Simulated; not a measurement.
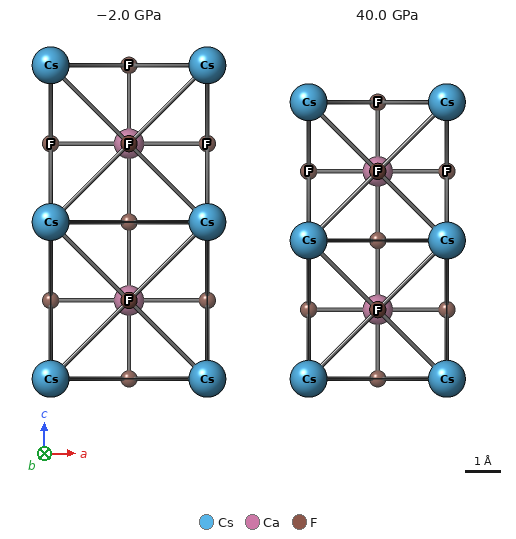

A crystal of CsCaF3 (set up in Pm-3m), relaxed (cell and atoms) at several target pressures. The picture shows the first and the last member. A ball-and-stick model of the cell of the calculation, repeated 1 × 1 × 2 with one cell outlined, seen along the b axis.

Computed with an electronic-structure code: DFT PBEsol, scalar-relativistic, plane waves, PAW. Settings: plane-wave cutoff 420 eV; k-point mesh 6 × 6 × 6; occupations gaussian; smearing width 0.02 eV; no spin polarisation; cell and atoms relaxed; force threshold 0.008 eV/Å.

| pressure (GPa) | volume (Å³/atom) | a (Å) | band gap (eV) |
| --- | --- | --- | --- |
| −2.0 | 18.910 | 4.556 | 6.83 |
| 0.0 | 18.149 | 4.494 | 7.10 |
| 2.0 | 17.547 | 4.443 | 7.31 |
| 5.0 | ? | ? | ? |
| 10.0 | 15.840 | 4.294 | 7.96 |
| 20.0 | 14.557 | 4.175 | 8.23 |
| 40.0 | 12.985 | 4.019 | 8.15 |

Question: Estimate the missing row from the others, and compare with the calculation.

Answer: Murnaghan's form V = V₀(1 + B′P/B₀)^(−1/B′), with V₀ = 18.149 Å³ from the row at zero pressure, fits the other rows with B₀ = 54.3 GPa and B′ = 4.24 (largest miss 0.019 Å³). At 5.0 GPa it gives 18.149 × (1 + 4.24 × 5.0/54.3)^(−1/4.24) = 16.792 Å³ per atom. The calculation gives 16.787 Å³/atom (a = 4.378 Å). The estimate is 0.005 Å³/atom too high. For the gap a parabola through the rows 0.0, 2.0, 10.0 gives 7.59 eV, and the calculation 7.58 eV (semilocal gaps, lower than measured ones as a rule). From the first member to the last: Ca–Cs 3.945 → 3.481 Å, Cs–F 3.221 → 2.842 Å, Ca–F 2.278 → 2.010 Å.

The whole series:

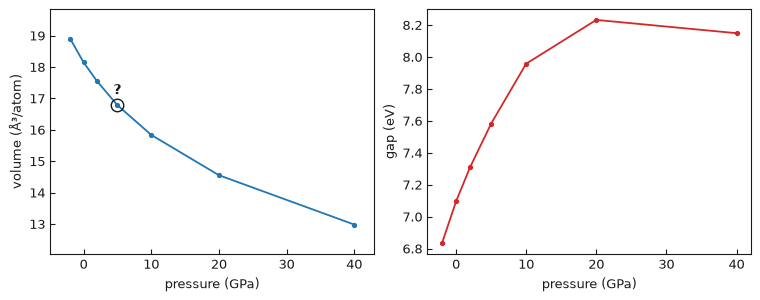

Cost: 7 of the runs behind this (inputs of 5 atoms) needed 6.2 to 13 s of wall time each (median 7.7 s), on one thread of Intel Xeon 6975P-C (Granite Rapids). Among them: PBEsol cell relaxation, 11 s. Launch command: `dft run input.yaml --threads 1 --pin off --max-ram 2560MiB --backend cpu --events-out ev --progress --plain --runs-dir out`. The hosts were shared, so the times are rough. The program was a development build.
